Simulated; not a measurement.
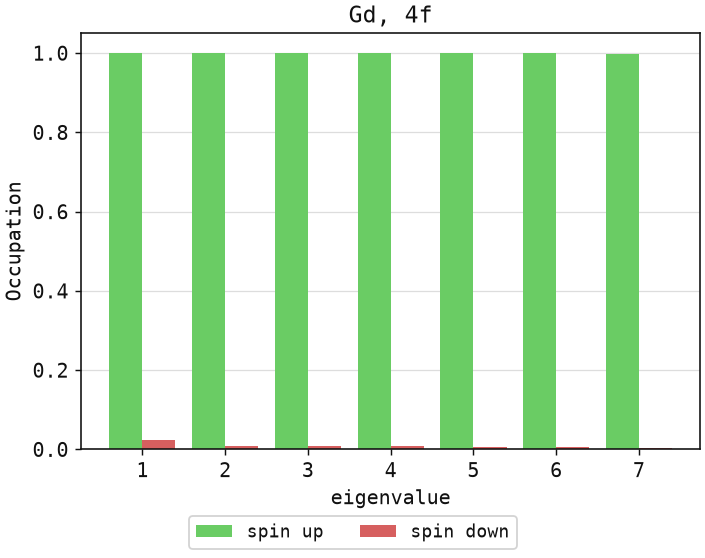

Write a caption with the findings.

Eigenvalues of the local occupation matrix of the f shell (Löwdin-orthogonalised atomic projectors). System: GdBi2BrO4, space group P4/mmm (No. 123), 8 atoms in the cell, GdBi2BrO4 type. Level of theory: DFT PBEsol+U, scalar-relativistic, plane waves, PAW, Ueff = 4 eV on Gd f, spin-polarised, 6×6×4 k mesh, 420 eV cutoff.

Counting eigenvalues over 0.6 as filled, Gd has 7 filled f states (f⁷), 7 up and 0 down; the eigenvalues sum to 7.1.

Spin-orbit coupling is left out, which matters for Bi and Gd. Open shells can settle in several states, and this one need not be the lowest.

The PBEsol+U single point behind this (8 atoms in its input) took 6.2 s (wall time) on 8 threads of Intel Xeon at 2.7 GHz, with a peak memory of 1.1 GiB. The host was shared, and the program was a development build.
